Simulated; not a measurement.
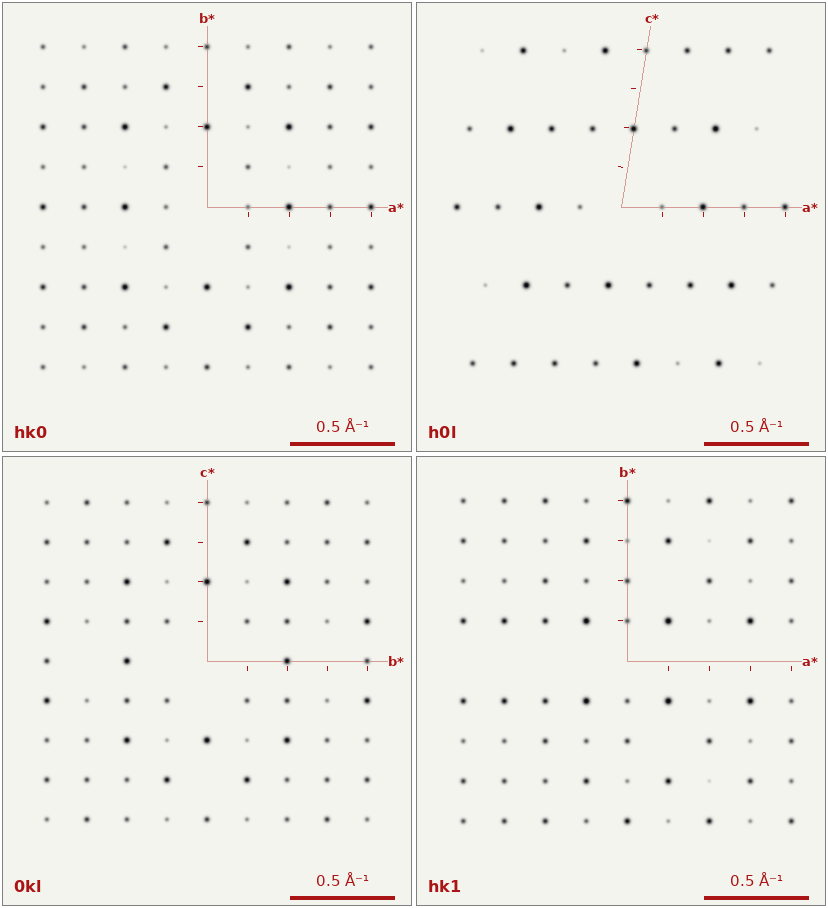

Simulated precession-type sections (X-rays; kinematic intensities, B = 0.5 Å²). The ticks mark integer indices of the conventional cell.

### Read the reciprocal cell and give the direct cell.

a* = 0.198, b* = 0.193, c* = 0.191 Å⁻¹, β* = 80.8°; the cell is monoclinic with a = 5.12 Å, b = 5.17 Å, c = 5.29 Å, β = 99.18°.

### List the systematic absences.

Reflections are present only under these conditions. hkl: no condition; hk0: no condition; h0l: l = 2n; 0kl: no condition; h00: no condition; 0k0: k = 2n; 00l: l = 2n. The lattice is primitive (P). A few very weak reflections are below the display threshold.

### Which space groups fit?

The intensities have Laue symmetry 2/m (the hk0 layer shows 2mm, hk1 shows m). With these conditions only P2_1/c (No. 14) fits. The compound is HfO2. Structure: the input geometry of an electronic-structure calculation (not necessarily at equilibrium).

Time and hardware: the calculation behind this (12 atoms in its input) took 17 s (wall time) on 2 threads of AMD EPYC 7R43 (Zen 3), with a peak memory of 0.68 GiB. The host was shared, so the time is rough. The program was a development build.
